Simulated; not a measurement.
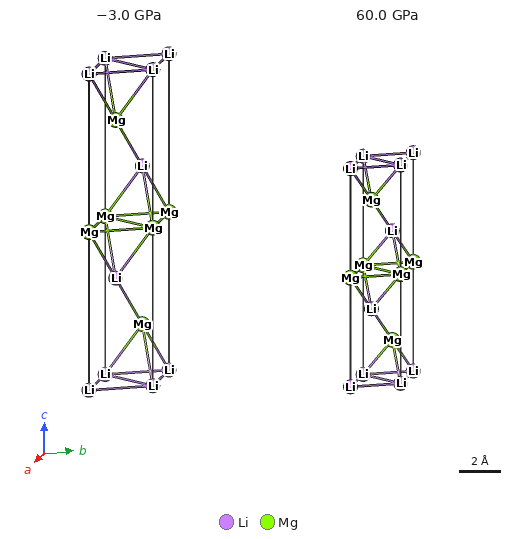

A crystal of LiMg (set up in R-3m), relaxed (cell and atoms) at several target pressures. The picture shows the first and the last member. The picture is a ball-and-stick view of the conventional cell (3 times the calculation's cell), seen slightly off an axis. Lengths and directions refer to the drawn axes.

Computed with an electronic-structure code: DFT PBEsol, scalar-relativistic, plane waves, PAW. Settings: plane-wave cutoff 420 eV; k-point mesh 15 × 15 × 15 at −3.0 to 3.0, 18 × 18 × 18 at 8.0 to 60.0 GPa; occupations gaussian; smearing width 0.1 eV; no spin polarisation; cell and atoms relaxed; force threshold 0.008 eV/Å.

| pressure (GPa) | volume (Å³/atom) | a (Å) | c (Å) |
| --- | --- | --- | --- |
| −3.0 | 24.454 | 3.255 | 15.991 |
| 0.0 | 20.832 | 3.097 | 15.051 |
| 3.0 | ? | ? | ? |
| 8.0 | 16.820 | 2.904 | 13.823 |
| 15.0 | 15.015 | 2.810 | 13.175 |
| 30.0 | 12.754 | 2.685 | 12.258 |
| 60.0 | 10.417 | 2.557 | 11.041 |

Q: One row is withheld. What does the calculation give there?

A: Murnaghan's form V = V₀(1 + B′P/B₀)^(−1/B′), with V₀ = 20.832 Å³ from the row at zero pressure, fits the other rows with B₀ = 24.5 GPa and B′ = 3.24 (largest miss 0.180 Å³). At 3.0 GPa it gives 20.832 × (1 + 3.24 × 3.0/24.5)^(−1/3.24) = 18.791 Å³ per atom. The calculation gives 18.876 Å³/atom (a = 3.005 Å, c = 14.479 Å). The estimate is 0.085 Å³/atom too low. From the first member to the last: Li–Mg 3.261 → 2.359 Å, Mg–Mg 3.255 → 2.557 Å, Li–Li 3.255 → 2.557 Å.

The whole series:

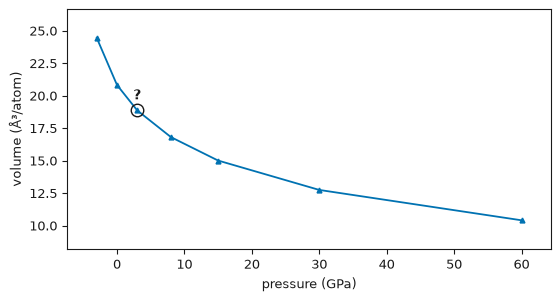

Cost: 7 of the runs behind this (inputs of 2 atoms) took 57 s to 1.9 min of wall time each (median 99 s), on one thread of Arm Neoverse N1. For example: PBEsol cell relaxation, 58 s. Launch command: `dft run input.yaml --threads 1 --pin off --max-ram 1331MiB --backend cpu --events-out ev --progress --plain --runs-dir out`. The hosts were shared, and the program was a development build.
